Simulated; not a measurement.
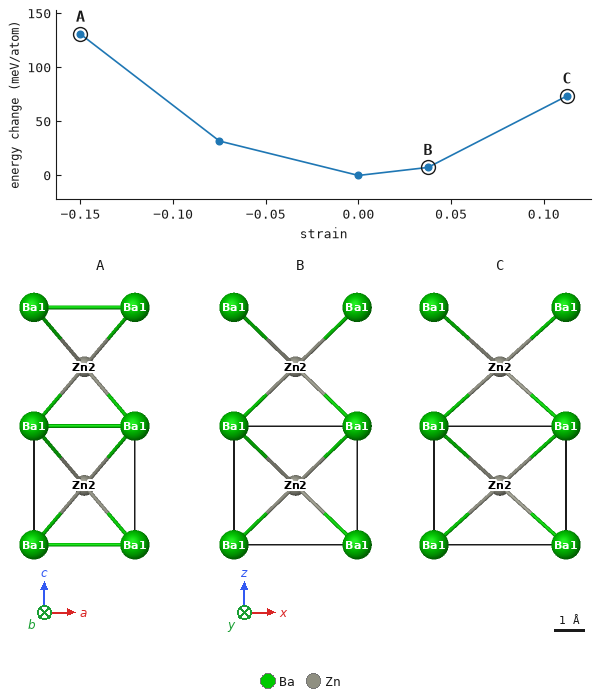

A scan of crystalline BaZn (Pm-3m): the cell is strained along x and oppositely along y, with the atoms kept at their fractional coordinates. x, y and z are the Cartesian axes of the input. The lettered frames are marked on the plot. The picture is a ball-and-stick view of the cell of the calculation, repeated 1 × 2 × 2 with one cell outlined, seen along the b axis.

Theory: DFT r2SCAN, scalar-relativistic, plane waves, PAW. Set-up: plane-wave cutoff 500 eV; k-point mesh 12 × 12 × 12; occupations gaussian; smearing width 0.15 eV; no spin polarisation. Energies (free energies at the smearing named) are counted from the cell as listed in its source, which wasn't relaxed.

What does the scan show?

Answer. The lowest computed point lies at the strain 0.00 (0.0 meV/atom). The distortion takes the space group from Pm-3m to Pmmm. At the strain −0.15 the cell of the drawing goes a 4.079 → 3.467 Å, b 4.079 → 4.690 Å.

Timing: 5 of the runs behind this (r2SCAN single point; inputs of 2 atoms) took 6.3 to 24 s of wall time each (median 23 s), on one thread (processor not recorded). The program was a development build.
